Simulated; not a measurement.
# ZrSi2: element swaps in one structure, part 2 of 4

Aim: put other elements on the sites of ZrSi2 (Zr → Hf; Si → Ge, Zr → Hf), relax each crystal within the symmetry of the start, and see how size, gap and stability follow.

DFT PBE, scalar-relativistic, plane waves, PAW. Earlier steps stand in the parts before.

### 4 Full relaxation (HfSi2)

Input file input.yaml:

```yaml
crystal:
  lattice:
    - [1.8525903369, -7.394013125, 0.0]
    - [1.8525903369, 7.394013125, 0.0]
    - [0.0, 0.0, 3.6790720029]
  atoms:
    - { symbol: Hf, position: [0.8946665383, 0.1053334617, 0.75] }
    - { symbol: Hf, position: [0.1053334617, 0.8946665383, 0.25] }
    - { symbol: Si, position: [0.5530999453, 0.4469000547, 0.75] }
    - { symbol: Si, position: [0.4469000547, 0.5530999453, 0.25] }
    - { symbol: Si, position: [0.2503123055, 0.7496876945, 0.75] }
    - { symbol: Si, position: [0.7496876945, 0.2503123055, 0.25] }
basis:
  ecutwfc: 420
kpoints:
  mp_grid: { grid: [10, 10, 10] }
hamiltonian:
  xc: pbe
scf:
  occupations: { method: gaussian, width: 0.1 }
output:
  forces: true
  stress: true
  eigenvalues: true
relax:
  adjacent_minimum: "off"
  f_tol: 0.01
  max_steps: 60
  cell: { stress_tol: 0.1 }
```

The run is started by

```sh
$ dft run input.yaml --threads 1 --pin off --max-ram 2560MiB --backend cpu --events-out ev --progress --plain --runs-dir out
```

Log:

```text
Warning: RAYON_NUM_THREADS=1 ignored (pool sized by the plan → 1); use --threads N
basis.fft_grid_basis auto: the FFT boxes are laid along the combinations [[1, 1, 0], [0, 1, 0], [0, 0, 1]] of the cell's own vectors, 3.705, 7.623 and 3.679 Å long. The dense box has 25×54×25 points. Along the cell's own vectors, as sized, it would have 54×54×25, 2.16 times as many. Of the 8 symmetry operations that the crystal satisfies within crystal.symmetry.tolerance (time reversal apart; of a slab, those that keep its plane) the dense box along the cell's own vectors carries 8, and the one as laid loses 4 of those. basis.fft_grid_basis: typed keeps the cell's own vectors: state it where this run's energies or levels are differenced outside the engine with another run's, or held beside a run that keeps those vectors.
Engine: dft, x86_64-unknown-linux-gnu
Pseudopotentials: kind: paw
Pseudopotential: Hf, paw, valence charge 26, recommended cutoff 420 eV (normal), Hf.paw
Pseudopotential: Si, paw, valence charge 4, recommended cutoff 420 eV (normal), Si.paw
Functional definition: PBE
  parameter kappa = 0.804
  parameter beta = 0.06672455060314922
  exchange = pbe_x(kappa = kappa, mu = beta*pi^2/3)
  correlation = pbe_c(beta = beta)
Crystal: 6 atoms, lattice volume = 100.792 Å³
Basis set: ecut = 420 eV, 1979 PW (Γ), FFT grids on a1+a2, a2, a3, exchange–correlation on 50×108×50 points (8 copies of the dense FFT grid, shifted against one another)
Bands: 41, of which v1, the nominal top of the filled ones, is band 34 counted from 1 (33 counted from 0)
Symmetry: 8 space group operations
Space group: Cmcm (ITA 63), of the structure as read, at distance tolerance 4.7e-5 Å
k-points: 186 of 1000
Non-local potential: Hf, projectors of the file, l = 0: 3, l = 1: 2, l = 2: 2, l = 3: 3
Non-local potential: Si, projectors of the file, l = 0: 2, l = 1: 2, l = 2: 2
PAW form: soft (Blöchl's): semilocal exchange-correlation on the pseudo side does not see the compensation charge
PAW one-centre angular grid: Hf, 590 points (default); XC on 64 Gauss nodes
PAW one-centre angular grid: Si, 110 points (default); XC on 64 Gauss nodes
Initial density: superposition of atomic densities (neutral atoms: chi_scale 0, normalization atom), corrected by the library's trained network
Initial wavefunctions: pseudopotential atomic-orbital guess
Functional: x = pbe(κ = 0.804, μ = 0.2195149727645171), c = pbe(β = 0.06672455060314922)
SCF iter   1: F=—  HF=-33989.317613 eV  |F-HF|=—  |Δ(HF+E_count)|=         —  Δρ=2.82e-3  dr2=2.38e-2  ethr=1.77e-3  ⟨swp⟩=6.4  Hψ=29799  notcnv=0
preconditioner: auto → Kerker (q_TF=auto, 2.555 Å⁻¹)  [metal: Δε(μ)=0.004 eV  Ē_g=10.949 eV  σ=0.100 eV  W_gap=0.02  n_scr=32 (ndim 8)  ℏωp=26.7 eV  f_vac=0.000  D(μ)=1.40/eV (n_scr^D=2)]
SCF iter   2: F=—  HF=-33989.317333 eV  |F-HF|=—  |Δ(HF+E_count)|=   2.80e-4  Δρ=1.66e-3  dr2=9.73e-3  ethr=3.49e-5  ⟨swp⟩=1.9  Hψ=9491  notcnv=0  defer=1
SCF iter   3: F=—  HF=-33989.316935 eV  |F-HF|=—  |Δ(HF+E_count)|=   3.98e-4  Δρ=3.51e-4  dr2=3.80e-4  ethr=1.43e-5  ⟨swp⟩=3.0  Hψ=12380  notcnv=0  defer=1
SCF iter   4: F=—  HF=-33989.316689 eV  |F-HF|=—  |Δ(HF+E_count)|=   2.46e-4  Δρ=2.76e-4  dr2=1.64e-4  ethr=5.58e-7  ⟨swp⟩=2.0  Hψ=13635  notcnv=0  defer=1
SCF iter   5: F=—  HF=-33989.316649 eV  |F-HF|=—  |Δ(HF+E_count)|=   4.03e-5  Δρ=9.20e-5  dr2=3.14e-5  ethr=2.41e-7  ⟨swp⟩=3.0  Hψ=12802  notcnv=0  defer=1
SCF iter   6: F=—  HF=-33989.316622 eV  |F-HF|=—  |Δ(HF+E_count)|=   2.65e-5  Δρ=3.01e-5  dr2=1.94e-6  ethr=4.62e-8  ⟨swp⟩=2.0  Hψ=8700  notcnv=0  defer=1
SCF iter   7: F=-33989.316622 eV  HF=-33989.316622 eV  |F-HF|=3.69e-8  |Δ(HF+E_count)|=   7.83e-8  Δρ=7.34e-6  dr2=9.08e-8  ethr=1.47e-10  ⟨swp⟩=7.8  Hψ=37309  notcnv=0
SCF 1 converged in 7 iterations: F = -33989.316622 eV  dr2 = 9.08e-8
relax step   1: F+E_penalty+E_count = -33989.31662191 eV  Δ(F+E_penalty+E_count) = +0.000e0 eV  max|allowed force component| = 1.504e-1 eV/Å  Δτ_max = 0.0000 Å  P = -2.997 GPa  Ω = 100.792 Å³  (7 SCF iters, dr2 threshold 1.00e-7 eV, accepted)
Crystal: 6 atoms, lattice volume = 95.755 Å³
Basis set: ecut = 420 eV, 1897 PW (Γ), FFT grids on a1+a2, a2, a3, exchange–correlation on 50×108×50 points (8 copies of the dense FFT grid, shifted against one another)
Initial density: handed on by an earlier stage of this run
Initial wavefunctions: those handed on with the density
iter 1 solved again at ethr=4.29e-5 eV; its pass at ethr=3.10e-3 eV (dr2=2.91e-2 eV) is discarded
SCF iter   1: F=—  HF=-33989.310129 eV  |F-HF|=—  |Δ(HF+E_count)|=         —  Δρ=4.08e-3  dr2=2.90e-2  ethr=4.29e-5  ⟨swp⟩=1.1  Hψ=36774  notcnv=0
preconditioner: auto → Kerker (q_TF=auto, 2.577 Å⁻¹)  [metal: Δε(μ)=0.008 eV  Ē_g=10.994 eV  σ=0.100 eV  W_gap=0.04  n_scr=30 (ndim 8)  ℏωp=27.4 eV  f_vac=0.000  D(μ)=1.27/eV (n_scr^D=2)]
SCF iter   2: F=—  HF=-33989.304199 eV  |F-HF|=—  |Δ(HF+E_count)|=   5.93e-3  Δρ=2.34e-3  dr2=1.08e-2  ethr=4.26e-5  ⟨swp⟩=1.4  Hψ=7787  notcnv=0
SCF iter   3: F=—  HF=-33989.301196 eV  |F-HF|=—  |Δ(HF+E_count)|=   3.00e-3  Δρ=4.27e-4  dr2=3.05e-4  ethr=1.58e-5  ⟨swp⟩=2.0  Hψ=10235  notcnv=0
SCF iter   4: F=—  HF=-33989.301056 eV  |F-HF|=—  |Δ(HF+E_count)|=   1.40e-4  Δρ=2.73e-4  dr2=9.28e-5  ethr=4.49e-7  ⟨swp⟩=2.0  Hψ=13970  notcnv=0
SCF iter   5: F=—  HF=-33989.301029 eV  |F-HF|=—  |Δ(HF+E_count)|=   2.68e-5  Δρ=1.30e-4  dr2=2.22e-5  ethr=1.37e-7  ⟨swp⟩=2.1  Hψ=12437  notcnv=0
SCF iter   6: F=—  HF=-33989.301019 eV  |F-HF|=—  |Δ(HF+E_count)|=   9.67e-6  Δρ=3.19e-5  dr2=1.07e-6  ethr=3.27e-8  ⟨swp⟩=2.0  Hψ=13955  notcnv=0
SCF iter   7: F=-33989.301019 eV  HF=-33989.301019 eV  |F-HF|=8.08e-9  |Δ(HF+E_count)|=   3.62e-7  Δρ=7.33e-6  dr2=6.44e-8  ethr=8.82e-10  ⟨swp⟩=7.2  Hψ=37686  notcnv=0
SCF 2 converged in 7 iterations: F = -33989.301019 eV  dr2 = 6.44e-8
relax step   2: F+E_penalty+E_count = -33989.30101898 eV  Δ(F+E_penalty+E_count) = +1.560e-2 eV  max|allowed force component| = 4.801e-1 eV/Å  Δτ_max = 0.0326 Å  P = +3.661 GPa  Ω = 95.755 Å³  energy of the carried Pulay correction = +1.084e-3 eV  (7 SCF iters, dr2 threshold 6.00e-7 eV, rejected (line search))
Crystal: 6 atoms, lattice volume = 98.425 Å³
Basis set: ecut = 420 eV, 1927 PW (Γ), FFT grids on a1+a2, a2, a3, exchange–correlation on 50×108×50 points (8 copies of the dense FFT grid, shifted against one another)
iter 1 solved again at ethr=2.81e-5 eV; its pass at ethr=3.10e-3 eV (dr2=1.91e-2 eV) is discarded
SCF iter   1: F=—  HF=-33989.347754 eV  |F-HF|=—  |Δ(HF+E_count)|=         —  Δρ=2.72e-3  dr2=1.91e-2  ethr=2.81e-5  ⟨swp⟩=1.0  Hψ=35724  notcnv=0
preconditioner: auto → Kerker (q_TF=auto, 2.565 Å⁻¹)  [metal: Δε(μ)=0.009 eV  Ē_g=10.961 eV  σ=0.100 eV  W_gap=0.05  n_scr=30 (ndim 8)  ℏωp=27.0 eV  f_vac=0.000  D(μ)=1.40/eV (n_scr^D=2)]
SCF iter   2: F=—  HF=-33989.344903 eV  |F-HF|=—  |Δ(HF+E_count)|=   2.85e-3  Δρ=1.58e-3  dr2=8.06e-3  ethr=2.80e-5  ⟨swp⟩=1.0  Hψ=7633  notcnv=0
SCF iter   3: F=—  HF=-33989.343075 eV  |F-HF|=—  |Δ(HF+E_count)|=   1.83e-3  Δρ=2.42e-4  dr2=1.91e-4  ethr=1.18e-5  ⟨swp⟩=2.0  Hψ=9244  notcnv=0
SCF iter   4: F=—  HF=-33989.343061 eV  |F-HF|=—  |Δ(HF+E_count)|=   1.34e-5  Δρ=5.99e-5  dr2=4.98e-6  ethr=2.81e-7  ⟨swp⟩=2.0  Hψ=12463  notcnv=0
SCF iter   5: F=—  HF=-33989.343046 eV  |F-HF|=—  |Δ(HF+E_count)|=   1.54e-5  Δρ=7.01e-5  dr2=5.01e-6  ethr=7.32e-9  ⟨swp⟩=2.4  Hψ=14439  notcnv=0
SCF iter   6: F=—  HF=-33989.343041 eV  |F-HF|=—  |Δ(HF+E_count)|=   4.52e-6  Δρ=2.34e-5  dr2=6.53e-7  ethr=7.32e-9  ⟨swp⟩=2.0  Hψ=13955  notcnv=0
SCF iter   7: F=—  HF=-33989.343041 eV  |F-HF|=—  |Δ(HF+E_count)|=   8.42e-7  Δρ=5.54e-6  dr2=4.56e-8  ethr=9.60e-10  ⟨swp⟩=2.0  Hψ=13966  notcnv=0
SCF iter   8: F=—  HF=-33989.343041 eV  |F-HF|=—  |Δ(HF+E_count)|=   5.34e-8  Δρ=9.76e-7  dr2=1.43e-9  ethr=6.71e-11  ⟨swp⟩=2.0  Hψ=13973  notcnv=0
SCF iter   9: F=-33989.343041 eV  HF=-33989.343041 eV  |F-HF|=5.82e-11  |Δ(HF+E_count)|=  1.60e-10  Δρ=2.31e-7  dr2=9.28e-11  ethr=1.00e-12  ⟨swp⟩=5.0  Hψ=29199  notcnv=0
the search or the solves at the SCF's close seem to have found levels that the self-consistency loop had missed (the run counts 2). By its estimate they hold under 1e-12 electrons; where the run keeps them, the occupations were computed again with them
SCF 3 converged in 9 iterations: F = -33989.343041 eV  dr2 = 9.28e-11
relax step   3: F+E_penalty+E_count = -33989.34304053 eV  Δ(F+E_penalty+E_count) = -2.642e-2 eV  max|allowed force component| = 1.806e-2 eV/Å  Δτ_max = 0.0153 Å  P = -0.134 GPa  Ω = 98.425 Å³  energy of the carried Pulay correction = +5.025e-4 eV  (9 SCF iters, accepted)
Crystal: 6 atoms, lattice volume = 98.327 Å³
iter 1 solved again at ethr=1.78e-7 eV; its pass at ethr=3.10e-3 eV (dr2=1.21e-4 eV) is discarded
SCF iter   1: F=—  HF=-33989.343165 eV  |F-HF|=—  |Δ(HF+E_count)|=         —  Δρ=2.09e-4  dr2=1.23e-4  ethr=1.78e-7  ⟨swp⟩=2.0  Hψ=33613  notcnv=0
preconditioner: auto → Kerker (q_TF=auto, 2.566 Å⁻¹)  [metal: Δε(μ)=0.011 eV  Ē_g=10.964 eV  σ=0.100 eV  W_gap=0.06  n_scr=30 (ndim 8)  ℏωp=27.0 eV  f_vac=0.000  D(μ)=1.39/eV (n_scr^D=2)]
SCF iter   2: F=—  HF=-33989.343157 eV  |F-HF|=—  |Δ(HF+E_count)|=   7.38e-6  Δρ=1.20e-4  dr2=5.30e-5  ethr=1.78e-7  ⟨swp⟩=1.1  Hψ=7646  notcnv=0
SCF iter   3: F=—  HF=-33989.343132 eV  |F-HF|=—  |Δ(HF+E_count)|=   2.55e-5  Δρ=1.82e-5  dr2=1.16e-6  ethr=7.79e-8  ⟨swp⟩=2.0  Hψ=9351  notcnv=0
SCF iter   4: F=—  HF=-33989.343131 eV  |F-HF|=—  |Δ(HF+E_count)|=   1.81e-7  Δρ=9.32e-6  dr2=1.02e-7  ethr=1.70e-9  ⟨swp⟩=2.0  Hψ=13965  notcnv=0
SCF iter   5: F=-33989.343131 eV  HF=-33989.343131 eV  |F-HF|=3.68e-8  |Δ(HF+E_count)|=   6.50e-8  Δρ=4.00e-6  dr2=1.61e-8  ethr=1.16e-10  ⟨swp⟩=5.3  Hψ=29876  notcnv=0
SCF 4 converged in 5 iterations: F = -33989.343131 eV  dr2 = 1.61e-8
relax step   4: F+E_penalty+E_count = -33989.34313137 eV  Δ(F+E_penalty+E_count) = -9.085e-5 eV  max|allowed force component| = 8.084e-3 eV/Å  Δτ_max = 0.0017 Å  P = +0.003 GPa  Ω = 98.327 Å³  energy of the carried Pulay correction = +5.236e-4 eV  (5 SCF iters, dr2 threshold 7.88e-8 eV, accepted)
Initial wavefunctions: pseudopotential atomic-orbital guess (no wavefunctions were taken with the density)
iter 1 solved again at ethr=1.55e-7 eV; its pass at ethr=3.10e-3 eV (dr2=1.05e-4 eV) is discarded
SCF iter   1: F=—  HF=-33989.342651 eV  |F-HF|=—  |Δ(HF+E_count)|=         —  Δρ=2.24e-5  dr2=6.95e-8  ethr=1.55e-7  ⟨swp⟩=3.0  Hψ=47958  notcnv=0
SCF iter   2: F=—  HF=-33989.342647 eV  |F-HF|=—  |Δ(HF+E_count)|=   4.14e-6  Δρ=1.71e-5  dr2=1.66e-7  ethr=1.02e-10  ⟨swp⟩=3.3  Hψ=17901  notcnv=0
SCF iter   3: F=—  HF=-33989.342647 eV  |F-HF|=—  |Δ(HF+E_count)|=   1.29e-8  Δρ=9.44e-6  dr2=3.31e-8  ethr=1.02e-10  ⟨swp⟩=2.0  Hψ=13968  notcnv=0
SCF iter   4: F=—  HF=-33989.342647 eV  |F-HF|=—  |Δ(HF+E_count)|=   3.04e-8  Δρ=1.10e-6  dr2=9.26e-10  ethr=4.86e-11  ⟨swp⟩=2.6  Hψ=13727  notcnv=0
SCF iter   5: F=-33989.342647 eV  HF=-33989.342647 eV  |F-HF|=1.16e-10  |Δ(HF+E_count)|=  4.22e-10  Δρ=3.06e-7  dr2=1.38e-10  ethr=1.00e-12  ⟨swp⟩=4.9  Hψ=29935  notcnv=0
SCF 5 converged in 5 iterations: F = -33989.342647 eV  dr2 = 1.38e-10
relax step   5: F+E_penalty+E_count = -33989.34264724 eV  Δ(F+E_penalty+E_count) = +4.841e-4 eV  max|allowed force component| = 8.088e-3 eV/Å  Δτ_max = 0.0000 Å  P = -0.003 GPa  Ω = 98.327 Å³  stress off target by 6.07e-2 GPa  SCF on the basis re-selected at this cell (its energy is not comparable with the rows above)  (5 SCF iters)
basis re-selected at this cell: Δ(F+E_penalty+E_count) = +4.841e-4 eV, ΔP = -0.005 GPa vs the last step (what re-selecting the basis moved, of the pressure what is left beyond the Pulay correction that the steps carried, after the strain that the cell walked since its last selection, with what the two solves' SCF thresholds leave and, on support functions, any second-order correction that the steps lacked; it is no measure of the basis error at this ecutwfc). This SCF's stress stands 6.07e-2 GPa from its target on what of the cell is left free (relax.cell.stress_tol is 1.00e-1 GPa) and its largest allowed force component is 8.09e-3 eV/Å (relax.f_tol is 1.00e-2 eV/Å): within both
SCF converged after 5 iterations
Free energy (F): -33989.342647 eV
Harris-Foulkes:  -33989.342647 eV  (|F-HF|=1.16e-10)
Internal energy: -33989.335712 eV  (E = F + TS)
E sigma→0 (E₀):  -33989.339179 eV
Entropy (-TS):   -0.006936 eV (-1.156 meV/atom)
Fermi energy:    15.481222 eV
--- Per-component energies (eV) ---
  E_band       = -21.244924
  E_kinetic    = 1016.405156
  E_local      = -13125.810024  (includes V_loc(G=0)·N_el)
  E_nonlocal   = -2386.753178
  E_hartree    = 6180.870623
  E_xc         = -825.461995
  E_vxc        = -726.101754  (∫ρ·V_xc dr)
  E_paw        = -15904.727480  (= ΣΔE_a)
  E_vpaw       = 2839.273754  (= ΣTr[D̂ρ^β])
  E_aug_tail   = 0.000023  (compensation charges beyond the density's cutoff)
  E_ewald      = -8943.858837
  E_smearing   = -0.006936  (= −TS)
  E_closure    = 0.000000  (closes the sum)
  Σ components = -33989.342647   (vs F -33989.342647, Δ=0.00e0)
--- Forces (eV/Å), atoms counted from 1 ---
  atom   1  Hf    -0.00000000    -0.00808835    -0.00000000
  atom   2  Hf     0.00000000     0.00808835     0.00000000
  atom   3  Si    -0.00000000     0.00283751    -0.00000000
  atom   4  Si     0.00000000    -0.00283751     0.00000000
  atom   5  Si     0.00000000    -0.00209435     0.00000000
  atom   6  Si    -0.00000000     0.00209435    -0.00000000
  max |Σ_I F_I| component: 6.94e-18 eV/Å
--- Stress (GPa, compression-positive) ---
        0.060663      -0.000000       0.000000
       -0.000000      -0.018265       0.000000
        0.000000       0.000000      -0.050145
  P = ⅓ Tr σ = -0.0026 GPa (-0.026 kbar)
--- Band table (eV; the first three rows and the last of 186) ---
  k-point 0: bands = ["-46.5518", "-46.5478", "-15.3629", "-15.2760", "-15.2608", "-15.2477", "-15.2342", "-15.2060", "2.7422", "3.4343", "3.4369", "3.4420", "3.4438", "3.4444", "3.4469", "3.4487", "3.4524", "3.4524", "3.4568", "3.4573", "3.4582", "3.4631", "3.4694", "4.7376", "6.9192", "11.6879", "12.3245", "12.3561", "12.5394", "12.8458", "12.9482", "12.9502", "12.9617", "15.4057", "16.6789", "16.8047", "17.1303", "17.3403", "17.5239", "17.8233", "17.8637"]
  k-point 1: bands = ["-46.5515", "-46.5476", "-15.3596", "-15.2745", "-15.2601", "-15.2579", "-15.2367", "-15.2178", "2.8636", "3.4363", "3.4367", "3.4421", "3.4439", "3.4450", "3.4470", "3.4476", "3.4532", "3.4536", "3.4556", "3.4574", "3.4596", "3.4627", "3.4684", "4.8257", "7.0556", "10.8804", "11.4879", "12.4394", "12.6079", "12.9644", "12.9709", "13.0581", "13.5699", "15.8669", "16.1165", "16.5061", "16.7414", "17.1969", "17.5084", "18.1341", "18.4444"]
  k-point 2: bands = ["-46.5504", "-46.5472", "-15.3514", "-15.2867", "-15.2705", "-15.2582", "-15.2477", "-15.2417", "3.2085", "3.4357", "3.4414", "3.4440", "3.4443", "3.4467", "3.4473", "3.4478", "3.4531", "3.4560", "3.4567", "3.4576", "3.4617", "3.4617", "3.4765", "5.0895", "7.4411", "9.5567", "10.2374", "12.5456", "12.7903", "12.9588", "12.9998", "13.2418", "14.3116", "15.2949", "15.7654", "16.2854", "16.7027", "16.8597", "18.1865", "18.2826", "18.6562"]
  k-point 185: bands = ["-46.5469", "-46.5469", "-15.3646", "-15.3646", "-15.2704", "-15.2704", "-15.2566", "-15.2566", "3.4288", "3.4288", "3.4388", "3.4388", "3.4455", "3.4455", "3.4494", "3.4494", "3.4574", "3.4574", "3.4617", "3.4617", "3.4651", "3.4651", "5.9560", "5.9560", "6.3235", "6.3235", "11.3139", "11.3139", "12.2167", "12.2167", "13.1899", "13.1899", "14.5300", "14.5300", "15.5094", "15.5094", "17.9123", "17.9123", "18.6447", "18.6447", "18.6630"]
--- Relaxed structure (4 steps of the walk, 3 accepted, 1 SCFs on fresh bases) ---
  F+E_penalty+E_count = -33989.34264724 eV   max|allowed force component| = 8.088e-3 eV/Å   (the final SCF, on the basis selected at the relaxed cell)
  cell:  # Å, volume = 98.3268 Å³
    - [1.8403777980889273, -7.2984684557638415, 0.0]
    - [1.8403777980889273, 7.2984684557638415, 0.0]
    - [0.0, 0.0, 3.6601869607000688]
  atoms:
    - { symbol: Hf, position: [0.8944856551801637, 0.10551434481983624, 0.7500000000000001] }
    - { symbol: Hf, position: [0.10551434481983624, 0.8944856551801637, 0.25] }
    - { symbol: Si, position: [0.5542346122233703, 0.44576538777662944, 0.7500000000000001] }
    - { symbol: Si, position: [0.44576538777662944, 0.5542346122233703, 0.25] }
    - { symbol: Si, position: [0.2502707080381009, 0.7497292919618989, 0.7500000000000001] }
    - { symbol: Si, position: [0.7497292919618989, 0.2502707080381009, 0.25] }
```

Run time: 3.8 min. Hardware: 1 thread of Intel Xeon Platinum 8175M at 2.50GHz (Skylake/Cascade Lake), shared host; peak memory 0.83 GiB.

Step by step:

| step | energy from step 1 (eV/cell) | largest force component (eV/Å) | pressure (GPa) | volume (Å³) |
| --- | --- | --- | --- | --- |
| 1 | 0.0000 | 0.1504 | -3.00 | 100.79 |
| 2 | 0.0156 | 0.4801 | 3.66 | 95.76 |
| 3 | -0.0264 | 0.0181 | -0.13 | 98.42 |
| 4 | -0.0265 | 0.0081 | 0.00 | 98.33 |
| 5 | -0.0260 | 0.0081 | 0.00 | 98.33 |

Step 1 is the start. Step 5 repeats the geometry before it on a plane-wave basis chosen anew for that cell, so its energy need not be comparable with the rows above. Step 2 was tried and not accepted.

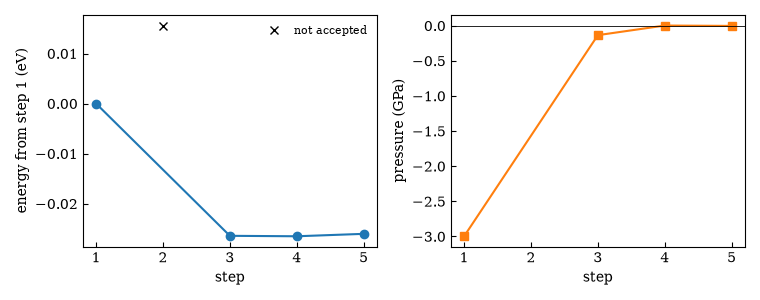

Energy and pressure along the relaxation.

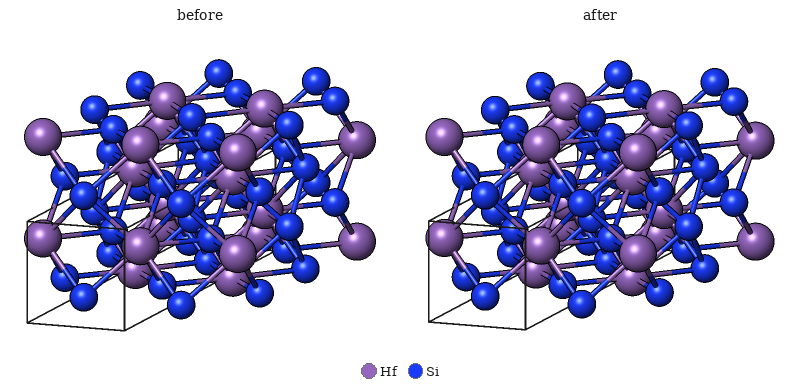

The structure before (left) and after (right) the relaxation, drawn at the same scale.

Lengths and angles in the start's conventional setting:

|  | before | after | change |
| --- | --- | --- | --- |
| a (Å) | 3.705 | 3.681 | -0.7 % |
| b (Å) | 14.788 | 14.597 | -1.3 % |
| c (Å) | 3.679 | 3.660 | -0.5 % |
| volume (Å³/atom) | 16.80 | 16.39 | -2.4 % |
| shortest distance (Å) | 2.419 | 2.420 | 0.0 % |
| space group (0.01 Å) | Cmcm | Cmcm | same |

The run keeps the 8 symmetry operations of the start, so it could not have lowered the symmetry.

### 5 The substitution Si → Ge, Zr → Hf

HfGe2 starts from the relaxed positions of ZrSi2, with all lengths scaled by 1.030, a guess from tabulated radii.

### 6 A first look at the start (HfGe2)

Input file input.yaml:

```yaml
crystal:
  lattice:
    - [1.9088977214, -7.6187457774, 0.0]
    - [1.9088977214, 7.6187457774, 0.0]
    - [0.0, 0.0, 3.7908932285]
  atoms:
    - { symbol: Hf, position: [0.8946665383, 0.1053334617, 0.75] }
    - { symbol: Hf, position: [0.1053334617, 0.8946665383, 0.25] }
    - { symbol: Ge, position: [0.5530999453, 0.4469000547, 0.75] }
    - { symbol: Ge, position: [0.4469000547, 0.5530999453, 0.25] }
    - { symbol: Ge, position: [0.2503123055, 0.7496876945, 0.75] }
    - { symbol: Ge, position: [0.7496876945, 0.2503123055, 0.25] }
basis:
  ecutwfc: 420
kpoints:
  mp_grid: { grid: [6, 6, 6] }
hamiltonian:
  xc: pbe
scf:
  occupations: { method: gaussian, width: 0.1 }
output:
  forces: true
  stress: true
  eigenvalues: true
```

The run is started by

```sh
$ dft run input.yaml --threads 1 --pin off --max-ram 2560MiB --backend cpu --events-out ev --progress --plain --runs-dir out
```

Log, cut to the lines that bear on the results:

```text
[...]
SCF converged after 8 iterations
Free energy (F): -48625.335543 eV
[...]
E sigma→0 (E₀):  -48625.330922 eV
Entropy (-TS):   -0.009240 eV (-1.540 meV/atom)
Fermi energy:    16.141207 eV
[...]
--- Forces (eV/Å), atoms counted from 1 ---
  atom   1  Hf    -0.00000000     0.21762424    -0.00000000
  atom   2  Hf     0.00000000    -0.21762424     0.00000000
  atom   3  Ge    -0.00000000    -1.03447890     0.00000000
  atom   4  Ge     0.00000000     1.03447890    -0.00000000
  atom   5  Ge     0.00000000     0.07589393     0.00000000
  atom   6  Ge    -0.00000000    -0.07589393    -0.00000000
[...]
--- Stress (GPa, compression-positive) ---
       -1.007745       0.000000       0.000000
        0.000000      -1.393219       0.000000
        0.000000       0.000000      -0.081297
  P = ⅓ Tr σ = -0.8274 GPa (-8.274 kbar)
--- Band table (eV; the first three rows and the last of 52) ---
[...]
```

Run time: 22 s. Hardware: 1 thread of Intel Xeon Platinum 8175M at 2.50GHz (Skylake/Cascade Lake), shared host; peak memory 0.6 GiB.

Read-out: pressure -0.8 GPa, largest force 1.03 eV/Å, gap on this mesh none (metal). With stress or forces this large, a rough relaxation on a coarse mesh goes ahead of the careful one.

(Continued in part 3 of 4.)
